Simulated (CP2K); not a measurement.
# Mg: 6 runs along one coordinate

System: Mg (P6₃/mmc, 2 atoms in the cell).
Method: Kohn-Sham DFT of a periodic cell, PBEsol, GTH-PBE with UZH-TZVP basis, no spin polarisation (CP2K 2026.2).

The 6 runs differ only in the geometry, by an even scaling of the cell at fixed fractional positions. The structure derives from an entry of the Crystallography Open Database.

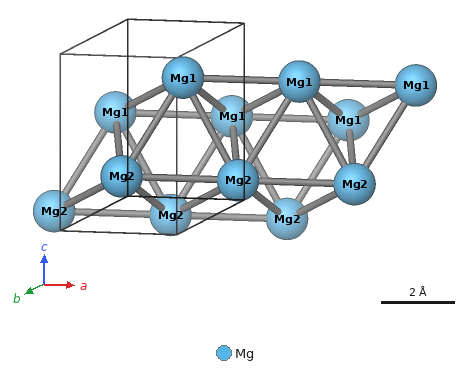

Figure 1. The structure of run 4 (ball-and-stick view of the cell of the calculation, repeated 3 × 2 × 1, seen at an oblique angle; atoms are numbered from 1 in the order of the input).

## Input of run 4
```
&GLOBAL
  PROJECT mg_eos
  RUN_TYPE ENERGY_FORCE
  PRINT_LEVEL LOW
&END GLOBAL
&FORCE_EVAL
  METHOD QS
  STRESS_TENSOR ANALYTICAL
  &DFT
    BASIS_SET_FILE_NAME BASIS_MOLOPT_UZH
    POTENTIAL_FILE_NAME POTENTIAL_UZH
    WFN_RESTART_FILE_NAME previous-RESTART.kp
    &MGRID
      CUTOFF 1400
      REL_CUTOFF 60
      NGRIDS 5
    &END MGRID
    &QS
      METHOD GPW
      EPS_DEFAULT 1.0E-10
    &END QS
    &KPOINTS
      SCHEME MONKHORST-PACK 10 10 5
      GAMMA_CENTERED T
      SYMMETRY T
      SYMMETRY_BACKEND SPGLIB
    &END KPOINTS
    &SCF
      SCF_GUESS RESTART
      EPS_SCF 1.0E-6
      MAX_SCF 100
      ADDED_MOS 10
      CHOLESKY OFF
      EPS_EIGVAL 1.0E-7
      &DIAGONALIZATION ON
        ALGORITHM STANDARD
      &END DIAGONALIZATION
      &MIXING ON
        METHOD BROYDEN_MIXING
        ALPHA 0.4
        BETA 1.5
        NBUFFER 8
      &END MIXING
      &SMEAR ON
        METHOD FERMI_DIRAC
        ELECTRONIC_TEMPERATURE 580.23
      &END SMEAR
    &END SCF
    &XC
      &XC_FUNCTIONAL
        &GGA_X_PBE_SOL
        &END GGA_X_PBE_SOL
        &GGA_C_PBE_SOL
        &END GGA_C_PBE_SOL
      &END XC_FUNCTIONAL
    &END XC
    &PRINT
      &KPOINTS ON
      &END KPOINTS
      &MULLIKEN ON
      &END MULLIKEN
      &MO ON
        ENERGIES T
        OCCUPATION_NUMBERS T
        &EACH
          QS_SCF 0
        &END EACH
        ADD_LAST NUMERIC
      &END MO
    &END PRINT
  &END DFT
  &SUBSYS
    &CELL
      A 3.2305542618 0.0000000000 0.0000000000
      B -1.6152771309 2.7977420591 0.0000000000
      C 0.0000000000 0.0000000000 5.2448063036
      PERIODIC XYZ
    &END CELL
    &COORD
      Mg  1.6152771311 0.9325806863 3.9336047277
      Mg  -0.0000000002 1.8651613728 1.3112015759
    &END COORD
    &KIND Mg
      BASIS_SET TZVP-MOLOPT-PBE-GTH-q10
      POTENTIAL GTH-PBE-q10
    &END KIND
    &PRINT
      &ATOMIC_COORDINATES ON
      &END ATOMIC_COORDINATES
      &CELL ON
      &END CELL
    &END PRINT
  &END SUBSYS
  &PRINT
    &FORCES ON
    &END FORCES
    &STRESS_TENSOR ON
    &END STRESS_TENSOR
  &END PRINT
&END FORCE_EVAL
```

Command:
```bash
OMP_NUM_THREADS=1 cp2k.psmp -i mg_eos.inp -o mg_eos.out
```

Lattice vectors (Å) and fractional positions of run 4:
```
   3.230554    0.000000    0.000000
  -1.615277    2.797742    0.000000
   0.000000    0.000000    5.244806
Mg  0.666667  0.333333  0.750000
Mg  0.333333  0.666667  0.250000
```

Run 5 differs from it as follows:
```diff
-      A 3.2305542618 0.0000000000 0.0000000000
-      B -1.6152771309 2.7977420591 0.0000000000
-      C 0.0000000000 0.0000000000 5.2448063036
+      A 3.2515324747 0.0000000000 0.0000000000
+      B -1.6257662373 2.8159097243 0.0000000000
+      C 0.0000000000 0.0000000000 5.2788644417
-      Mg  1.6152771311 0.9325806863 3.9336047277
-      Mg  -0.0000000002 1.8651613728 1.3112015759
+      Mg  1.6257662375 0.9386365747 3.9591483313
+      Mg  -0.0000000001 1.8772731496 1.3197161104
```

## Results, with one run withheld

| run | volume per atom (Å³) | free energy per atom, from the lowest run given (meV) | pressure (GPa) |
| --- | --- | --- | --- |
| 1 | 21.843 | 8.43 | 2.32 |
| 2 | 22.308 | 3.02 | 1.44 |
| 3 | 22.772 | 0.00 | 0.64 |
| 4 | 23.702 | 0.85 | −0.70 |
| 5 | 24.167 | ? | ? |
| 6 | 24.631 | 8.27 | −1.81 |

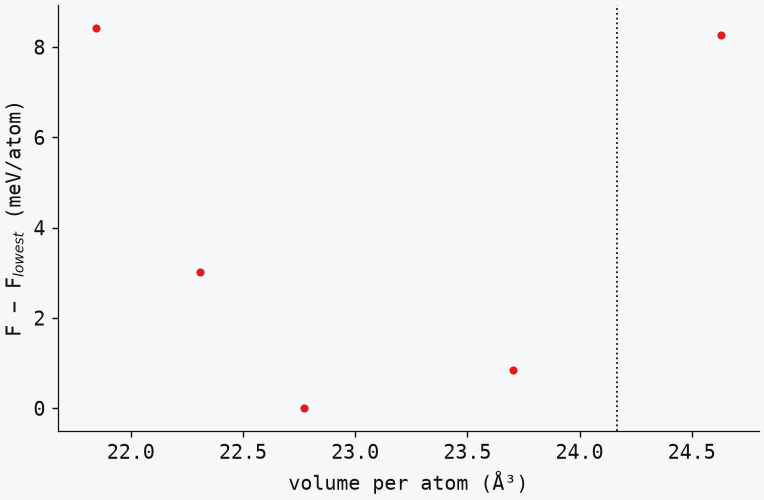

Figure 2. Free energy per atom of the runs given; the dotted line marks run 5.

What should run 5 give?

A cubic polynomial in V^(−2/3) (the Birch–Murnaghan form), fitted to the 5 runs given, misses them by at most 0.08 meV per atom. With x = V^(−2/3) − 0.12359 Å⁻², it reads F = −0.5015 + 323.59 x + 3.7468e+05 x² + 3.9267e+06 x³ (meV per atom). At run 5 it gives 3.84 meV per atom, and the run itself gives 3.75. The slope of the fit gives a pressure −dF/dV of −1.30 GPa there, and the run prints −1.28 GPa. The fit has its minimum at 23.138 Å³ per atom, where V d²F/dV² gives 34.5 GPa. Cell shape and fractional positions are held, so this is the stiffness under even scaling; the relaxed bulk modulus wasn't computed.

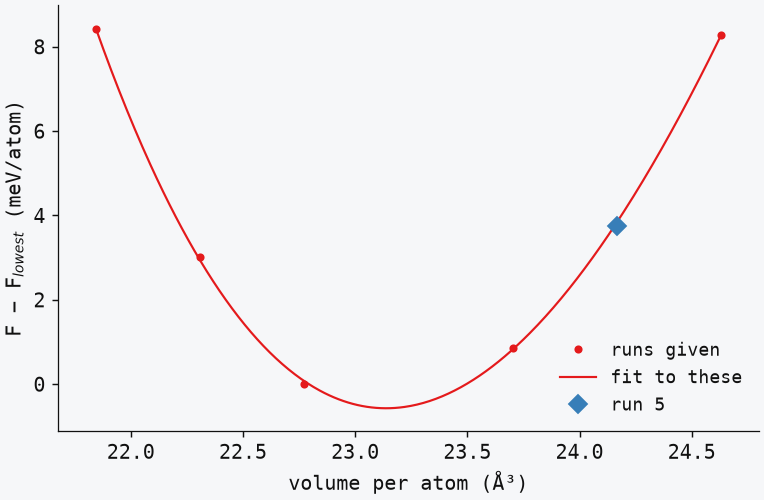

Figure 3. The fit and the withheld run.

## Some lines of the output (run 5)
```
[...]
 CELL| Volume [angstrom^3]:                                            48.333399
 CELL_REF| Volume [angstrom^3]:                                        48.333399
                        Smear method:                                FERMI_DIRAC
  Step     Update method      Time    Convergence         Total energy    Change
  Fermi energy:                                                 0.17724850158317
  Total energy:                                              -126.34717056433551
  Total energy (extrapolated to T->0):                       -126.34696533326894
 MO| E(Fermi):            0.177249 a.u.          4.823177 eV
 MO| Band gap:            0.107055 a.u.          2.913115 eV
 MO| Band gap:            0.183002 a.u.          4.979729 eV
```

Cost: 6 timed runs behind this (PBEsol single point; inputs of 2 atoms) needed 12 to 15 s of wall time each (median 13 s), on one thread of Arm Neoverse V1. The hosts were shared with other jobs, which can slow a run.
